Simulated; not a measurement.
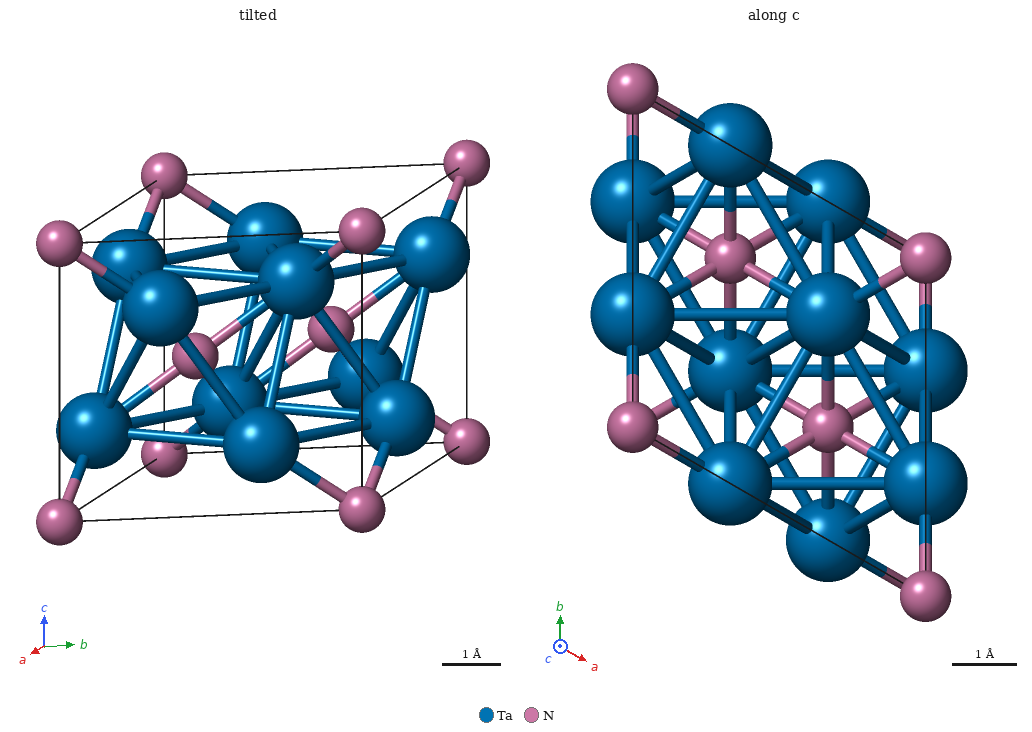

Ball-and-stick representation of a periodic structure, projected slightly off an axis and along the c axis. The parallelepiped is the conventional unit cell. Cell: a = 5.31 Å, b = 5.31 Å, c = 4.96 Å, α = 90.00°, β = 90.00°, γ = 120.00°.

It derives from a structure listed in the Materials Project. Earlier steps of the study may have refined or changed the cell and positions. It was run through an electronic-structure code as a DFT input.

### Notes on the structure:

Its composition is Ta2N. The symmetry is that of P-31m (No. 162), on a primitive hexagonal lattice. Cell content 6 Ta, 3 N; Z = 3. Within bonding distance, the neighbour counts come to Ta 15 and N 6.

Computational set-up: unnamed code, DFT r2SCAN, scalar-relativistic, plane waves, PAW, 500 eV cutoff, k-point mesh 12×12×8, Gaussian smearing of 0.1 eV, no spin polarisation.

### Metal or not?

A metal: bands cross the Fermi level.

### What are the atomic charges by Bader's partition?

Ta +0.93 e; N -1.86 e.

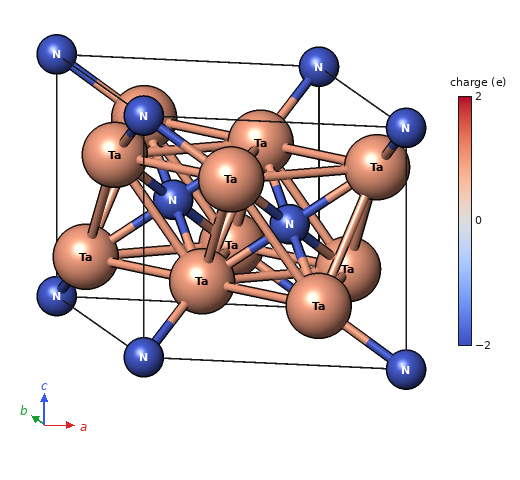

The atoms coloured by those charges. The run's cell of 9 atoms is drawn.

### Has the structure come to rest?

No. The largest force is 0.02 eV/Å. The pressure is -4.0 GPa, so the cell would contract.

Time and hardware: the r2SCAN single point behind this (9 atoms in its input) took 8.3 min on one thread of Intel Xeon Platinum 8259CL (Skylake/Cascade Lake), with a peak memory of 1.9 GiB. Launch command: `dft run input.yaml --threads 1 --pin off --max-ram 2560MiB --backend cpu --events-out ev --progress --plain --runs-dir out`. The host was shared, so the time is rough. The program was a development build.
